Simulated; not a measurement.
**Two runs on AlP**

System: AlP (P6₃mc, 4 atoms in the cell).
Method of run A: DFT, PBEsol, plane waves, PAW, PAW set soft_1, no spin polarisation.

The structure derives from a Materials Project entry. Text and figures count atoms from 1; the logs count them from 0 in places.

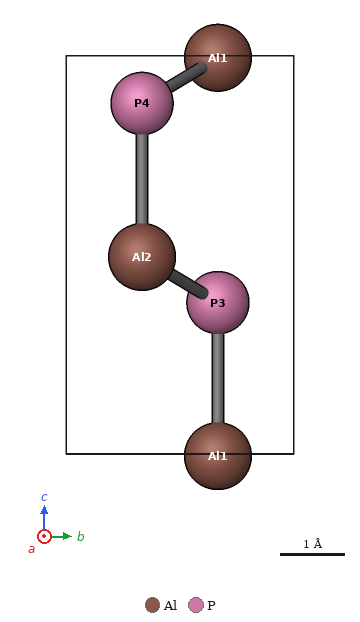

Figure 1. The structure (ball-and-stick view of the cell of the calculation, along the a axis; atoms are numbered from 1 in the order of the input).

## The input, run A
```yaml
crystal:
  lattice:
    - [4.1189498596, 0.0, 0.0]
    - [-2.0594749298, 3.5671152153, 0.0]
    - [0.0, 0.0, 6.2406209323]
  atoms:
    - { symbol: Al, position: [0.3333333333, 0.6666666667, -0.0052035827] }
    - { symbol: Al, position: [0.6666666667, 0.3333333333, 0.4947964173] }
    - { symbol: P, position: [0.3333333333, 0.6666666667, 0.3802035827] }
    - { symbol: P, position: [0.6666666667, 0.3333333333, 0.8802035827] }
kpoints:
  mp_grid: { grid: [9, 9, 6] }
hamiltonian:
  xc: pbesol
  pseudopotentials: { kind: paw, paw: { folder: soft_1 } }
scf:
  occupations: { method: gaussian, width: 0.05 }
  eigensolver: { kind: davidson }
output:
  forces: true
  eigenvalues: true
  stress: true
```

Command:
```bash
dft run input.yaml --threads 1 --pin off --max-ram 2048MiB --backend cpu --events-out ev --progress --plain --runs-dir out
```

Hardware: 1 thread of AMD EPYC (Zen 5), 64 GiB of memory available, shared host.

## Output, shortened to warnings, some set-up lines, iterations and results (run A)
```
Warning: [file] the record states the generating functional pbe (its physics header spells it `PBE`), which answers neither for hamiltonian.xc's functional nor for the pbesol family's — results may be inconsistent (PPs are generated against a specific XC)
Warning: [file] the record states the generating functional pbe (its physics header spells it `PBE`), which answers neither for hamiltonian.xc's functional nor for the pbesol family's — results may be inconsistent (PPs are generated against a specific XC)
Basis set: ecut = 420 eV, 1773 PW (Γ), exchange–correlation on 60×60×90 points (8 copies of the dense FFT grid, shifted against one another)
Symmetry: 12 space group operations
k-points: 48 of 486 (time reversal used)
Initial density: superposition of atomic densities (chi_scale 0.1, normalization cell, long waves kept (reshape's long-wave potential 0.00 eV rms))
[...]
SCF iter   1: F=—  HF=-2531.591192 eV  |F-HF|=—  |Δ(HF+E_count)|=         —  Δρ=3.85e-2  dr2=1.87e0  ethr=1.00e-1  ⟨swp⟩=4.7  Hψ=2154  notcnv=0
SCF iter   2: F=—  HF=-2531.162878 eV  |F-HF|=—  |Δ(HF+E_count)|=   4.28e-1  Δρ=2.07e-2  dr2=4.57e-1  ethr=1.17e-2  ⟨swp⟩=2.9  Hψ=1227  notcnv=0  defer=1
SCF iter   3: F=—  HF=-2531.067383 eV  |F-HF|=—  |Δ(HF+E_count)|=   9.55e-2  Δρ=3.76e-3  dr2=1.39e-2  ethr=7.87e-5  ⟨swp⟩=4.9  Hψ=3172  notcnv=0  defer=28
SCF iter   4: F=—  HF=-2531.068244 eV  |F-HF|=—  |Δ(HF+E_count)|=   8.61e-4  Δρ=8.50e-4  dr2=1.29e-3  ethr=7.87e-5  ⟨swp⟩=3.0  Hψ=1241  notcnv=0
SCF iter   5: F=—  HF=-2531.068277 eV  |F-HF|=—  |Δ(HF+E_count)|=   3.30e-5  Δρ=2.17e-4  dr2=7.03e-5  ethr=8.06e-6  ⟨swp⟩=3.0  Hψ=1270  notcnv=0
SCF iter   6: F=—  HF=-2531.068383 eV  |F-HF|=—  |Δ(HF+E_count)|=   1.06e-4  Δρ=5.57e-5  dr2=4.81e-6  ethr=4.40e-7  ⟨swp⟩=3.2  Hψ=1211  notcnv=0
SCF iter   7: F=—  HF=-2531.068384 eV  |F-HF|=—  |Δ(HF+E_count)|=   8.02e-7  Δρ=8.43e-6  dr2=1.02e-7  ethr=3.01e-8  ⟨swp⟩=3.8  Hψ=1220  notcnv=0
SCF iter   8: F=-2531.068384 eV  HF=-2531.068384 eV  |F-HF|=8.91e-9  |Δ(HF+E_count)|=   7.02e-8  Δρ=2.92e-6  dr2=1.32e-8  ethr=6.39e-10  ⟨swp⟩=4.2  Hψ=1511  notcnv=0
SCF 1 converged in 8 iterations: F = -2531.068384 eV  dr2 = 1.32e-8
  Residual-converged pass: ⟨swp⟩=3.9  Hψ=1369  notcnv=0  max |occ|·‖R‖ = 6.7e-6 eV (tolerance 6.7e-6 eV)  dr2=1.31e-8  dr2_onsite=2.67e-10  max |Δocc| = 6.0e-51
SCF converged after 8 iterations
Free energy (F): -2531.068384 eV
Harris-Foulkes:  -2531.068384 eV  (|F-HF|=8.91e-9)
Internal energy: -2531.068384 eV  (E = F + TS)
E sigma→0 (E₀):  -2531.068384 eV
Fermi energy:    4.697756 eV
--- Per-component energies (eV) ---
  E_band       = -4.446081
  E_kinetic    = 176.731980
  E_local      = -176.149964  (includes V_loc(G=0)·N_el)
  E_nonlocal   = 83.836325
  E_hartree    = 55.044812
  E_xc         = -216.210945
  E_vxc        = -177.093330  (∫ρ·V_xc dr)
  E_paw        = -1999.444590  (= ΣΔE_a)
  E_vpaw       = -21.859814  (= ΣTr[D̂ρ^β])
  E_aug_tail   = -0.000005  (compensation charges beyond the density's cutoff)
  E_ewald      = -455.006467
  E_core_change = 0.130470  (= ΣΔE_core)
  E_smearing   = -0.000000  (= −TS)
  E_closure    = 0.000000  (closes the sum)
  Σ components = -2531.068384   (vs F -2531.068384, Δ=0.00e0)
--- Forces (eV/Å), atoms counted from 1 ---
  atom   1  Al     0.00000000    -0.00000000    -0.00003717
  atom   2  Al    -0.00000000     0.00000000    -0.00003717
  atom   3  P     -0.00000000    -0.00000000     0.00004840
  atom   4  P      0.00000000     0.00000000     0.00004840
  max |Σ_I F_I| component: 2.25e-5 eV/Å
--- Stress (GPa, compression-positive) ---
      -10.439205      -0.000000       0.000000
        0.000000     -10.439205       0.000000
        0.000000       0.000000      -2.096328
  P = ⅓ Tr σ = -7.6582 GPa (-76.582 kbar)
```

For run B the input was changed thus:
```diff
-    - [4.1189498596, 0.0, 0.0]
-    - [-2.0594749298, 3.5671152153, 0.0]
-    - [0.0, 0.0, 6.2406209323]
+    - [4.0693607656, 0.0, 0.0]
+    - [-2.0346803828, 3.5241698002, 0.0]
+    - [0.0, 0.0, 6.165488496]
-    - { symbol: Al, position: [0.3333333333, 0.6666666667, -0.0052035827] }
-    - { symbol: Al, position: [0.6666666667, 0.3333333333, 0.4947964173] }
-    - { symbol: P, position: [0.3333333333, 0.6666666667, 0.3802035827] }
-    - { symbol: P, position: [0.6666666667, 0.3333333333, 0.8802035827] }
+    - { symbol: Al, position: [0.3333333333, 0.6666666667, -0.0058433026] }
+    - { symbol: Al, position: [0.6666666667, 0.3333333333, 0.4941566974] }
+    - { symbol: P, position: [0.3333333333, 0.6666666667, 0.3808433026] }
+    - { symbol: P, position: [0.6666666667, 0.3333333333, 0.8808433026] }
+  symmetry: { detect: false }
-  eigensolver: { kind: davidson }
+  n_extra_bands: 32
```

What does this change do to the results?

With the same functional and potentials, run B lies 34.2 meV per atom lower. The gap on the mesh goes from 1.02 to 1.07 eV. The pressure goes from −7.66 to −5.65 GPa. The volume per atom goes from 22.92 to 22.10 Å³. The SCF takes 6 iterations against 8. The irreducible k-points go from 48 to 244. The plane waves at Γ go from 1773 to 1725. On the same kind of shared host run B took about 7.6 times as long.

## Output, shortened to warnings, some set-up lines, iterations and results (run B)
```
Warning: [file] the record states the generating functional pbe (its physics header spells it `PBE`), which answers neither for hamiltonian.xc's functional nor for the pbesol family's — results may be inconsistent (PPs are generated against a specific XC)
Warning: [file] the record states the generating functional pbe (its physics header spells it `PBE`), which answers neither for hamiltonian.xc's functional nor for the pbesol family's — results may be inconsistent (PPs are generated against a specific XC)
Basis set: ecut = 420 eV, 1725 PW (Γ), exchange–correlation on 60×60×90 points (8 copies of the dense FFT grid, shifted against one another)
Symmetry: 1 space group operations
k-points: 244 of 486 (time reversal used)
Initial density: superposition of atomic densities (chi_scale 0.1, normalization cell, long waves kept (reshape's long-wave potential 0.00 eV rms))
[...]
SCF iter   1: F=—  HF=-2531.779491 eV  |F-HF|=—  |Δ(HF+E_count)|=         —  Δρ=4.01e-2  dr2=1.91e0  ethr=3.10e-3  ⟨swp⟩=5.5  Hψ=51378  notcnv=0  defer=3819
SCF iter   2: F=—  HF=-2531.316112 eV  |F-HF|=—  |Δ(HF+E_count)|=   4.63e-1  Δρ=1.89e-2  dr2=3.88e-1  ethr=3.10e-3  ⟨swp⟩=2.0  Hψ=12995  notcnv=0  defer=6055
SCF iter   3: F=—  HF=-2531.204909 eV  |F-HF|=—  |Δ(HF+E_count)|=   1.11e-1  Δρ=1.33e-3  dr2=1.76e-3  ethr=2.42e-3  ⟨swp⟩=3.0  Hψ=6836  notcnv=0  defer=6193
SCF iter   4: F=—  HF=-2531.204978 eV  |F-HF|=—  |Δ(HF+E_count)|=   6.85e-5  Δρ=3.47e-4  dr2=8.99e-5  ethr=1.10e-5  ⟨swp⟩=2.4  Hψ=5760  notcnv=0  defer=6219
SCF iter   5: F=—  HF=-2531.205023 eV  |F-HF|=—  |Δ(HF+E_count)|=   4.50e-5  Δρ=7.03e-5  dr2=4.52e-6  ethr=5.62e-7  ⟨swp⟩=1.6  Hψ=10356  notcnv=0  defer=6219
SCF iter   6: F=-2531.205023 eV  HF=-2531.205023 eV  |F-HF|=3.00e-8  |Δ(HF+E_count)|=   8.26e-7  Δρ=9.24e-6  dr2=9.91e-8  ethr=6.25e-10  ⟨swp⟩=14.0  Hψ=81314  notcnv=0
SCF 1 converged in 6 iterations: F = -2531.205023 eV  dr2 = 9.91e-8
SCF converged after 6 iterations
Free energy (F): -2531.205023 eV
Harris-Foulkes:  -2531.205023 eV  (|F-HF|=3.00e-8)
Internal energy: -2531.205023 eV  (E = F + TS)
E sigma→0 (E₀):  -2531.205023 eV
Fermi energy:    5.081876 eV
--- Per-component energies (eV) ---
  E_band       = -0.600610
  E_kinetic    = 178.816556
  E_local      = -170.681043  (includes V_loc(G=0)·N_el)
  E_nonlocal   = 84.296007
  E_hartree    = 53.660622
  E_xc         = -217.188497
  E_vxc        = -178.338518  (∫ρ·V_xc dr)
  E_paw        = -1999.633547  (= ΣΔE_a)
  E_vpaw       = -22.013079  (= ΣTr[D̂ρ^β])
  E_aug_tail   = -0.000005  (compensation charges beyond the density's cutoff)
  E_ewald      = -460.605586
  E_core_change = 0.130470  (= ΣΔE_core)
  E_smearing   = -0.000000  (= −TS)
  E_closure    = 0.000000  (closes the sum)
  Σ components = -2531.205023   (vs F -2531.205023, Δ=0.00e0)
--- Forces (eV/Å), atoms counted from 1 ---
  atom   1  Al     0.00000057     0.00000039    -0.00045475
  atom   2  Al    -0.00000049    -0.00000070    -0.00058071
  atom   3  P      0.00000071     0.00000215     0.00044148
  atom   4  P     -0.00000119    -0.00000057     0.00062632
  max |Σ_I F_I| component: 3.23e-5 eV/Å
--- Stress (GPa, compression-positive) ---
       -8.561944       0.000003       0.000000
        0.000003      -8.561950      -0.000001
        0.000000      -0.000001       0.169064
  P = ⅓ Tr σ = -5.6516 GPa (-56.516 kbar)
```

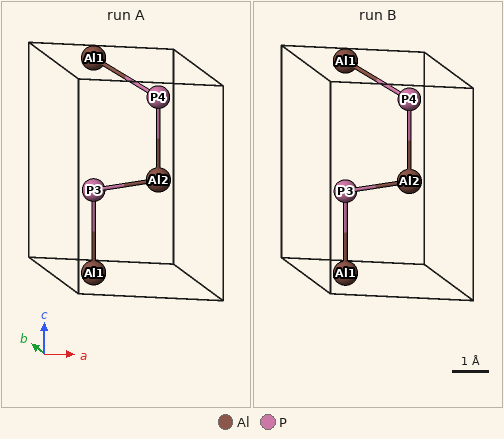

Figure 2. The two input geometries at one scale (ball-and-stick view of the cell of the calculation, seen slightly off an axis). No atom moves by more than 0.005 Å relative to the cell. The drawn cell changes as follows: a = b 4.119 → 4.069 Å (−1.2 %), c 6.241 → 6.165 Å (−1.2 %); the volume changes by −3.6 %. Among the contacts that change: Al1–P4 2.483 → 2.451 Å, Al1–P3 2.405 → 2.384 Å.

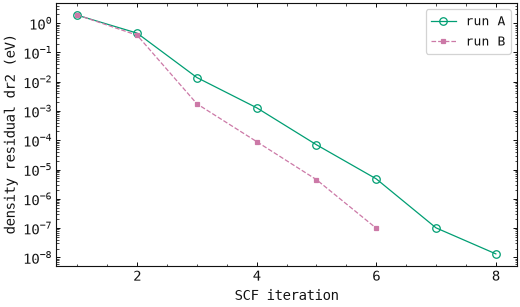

Figure 3. Convergence of the two runs: density residual dr2 against the SCF iteration. Run A takes 8 iterations in all, and run B takes 6.

## The two runs side by side

```tsv
quantity	run A	run B
outcome	converged	converged
free energy per atom (eV)	−632.7671	−632.8013
gap on the mesh (eV)	1.02	1.07
pressure (GPa)	−7.66	−5.65
volume per atom (Å³)	22.92	22.10
largest force (eV/Å)	0.000	0.001
SCF iterations	8	6
irreducible k-points	48	244
plane waves at Γ	1773	1725
wall time (shared host)	2.6 s	20 s
```

For both runs: Warnings: the PAW datasets were made with another functional.
